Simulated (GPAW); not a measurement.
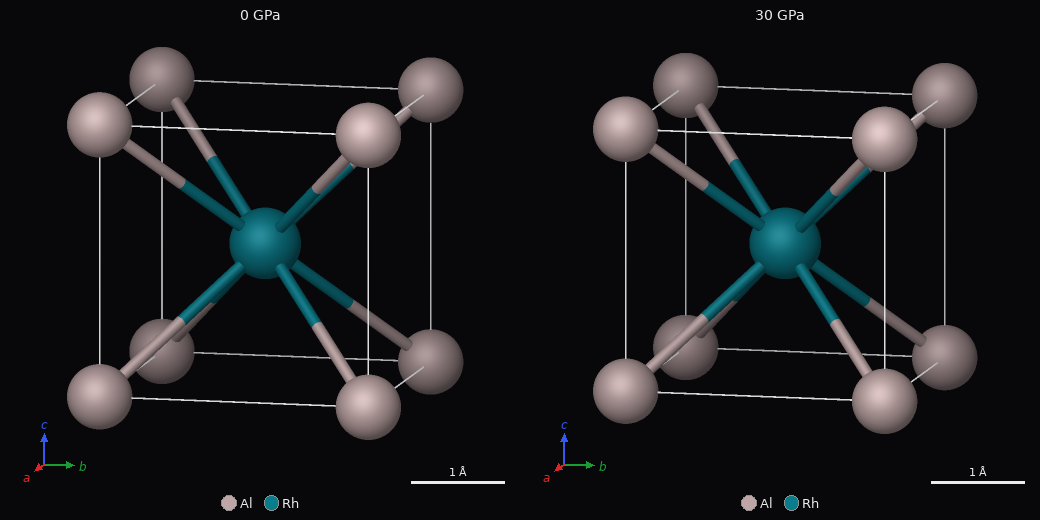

AlRh, caesium chloride (CsCl, B2) type, space group Pm-3m (No. 221), relaxed (cell and atoms) under a series of hydrostatic pressures; the conventional cell is drawn at the lowest and the highest, to one scale (sticks follow a distance rule). The start was a structure listed in the Materials Project. It needn't be the stable form of this composition.

Alike in all runs: GPAW 26.7.0; functional PBEsol; potentials PAW data sets generated in the run's folder for this functional; cutoff 600 eV; k mesh 9 × 9 × 9 on the run's cell of 2 atoms; occupations fermi-dirac, width 0.05 eV; no spin polarisation; no spin-orbit coupling.

| pressure (GPa) | volume (Å³/atom) | a (Å) |
| --- | --- | --- |
| 0.0 | 13.241 | 2.981 |
| 2.0 | 13.117 | 2.971 |
| 5.1 | 12.940 | 2.958 |
| 10.0 | ? | ? |
| 19.9 | 12.225 | 2.902 |
| 29.9 | 11.846 | 2.872 |

What equation of state do the given rows imply, and what volume does it predict for the missing row?

Answer. The fit gives V0 = 13.24 Å³/atom, B0 = 209 GPa and B0′ = 4.5, which puts the volume at 10.0 GPa at 12.68 Å³/atom. The run gave volume 12.679 Å³/atom; a 2.938 Å.

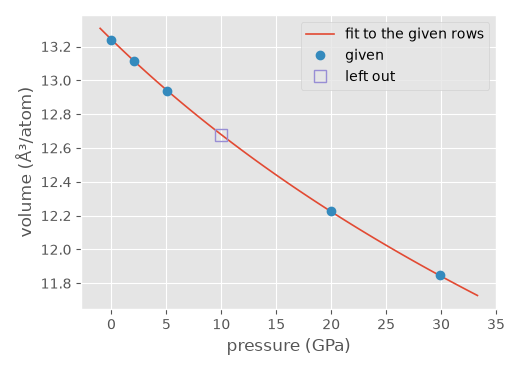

Volume against pressure, with the fit. The structure was kept in its own symmetry, so a change to another phase within this range wouldn't be seen.

Caveat: the grids may change between steps.

Run times: 6 timed runs behind this (PBEsol cell relaxation; inputs of 2 atoms) took 30 to 44 s of wall time each (median 36 s), on one thread of Arm Neoverse V2. The hosts were shared, so the times are rough.
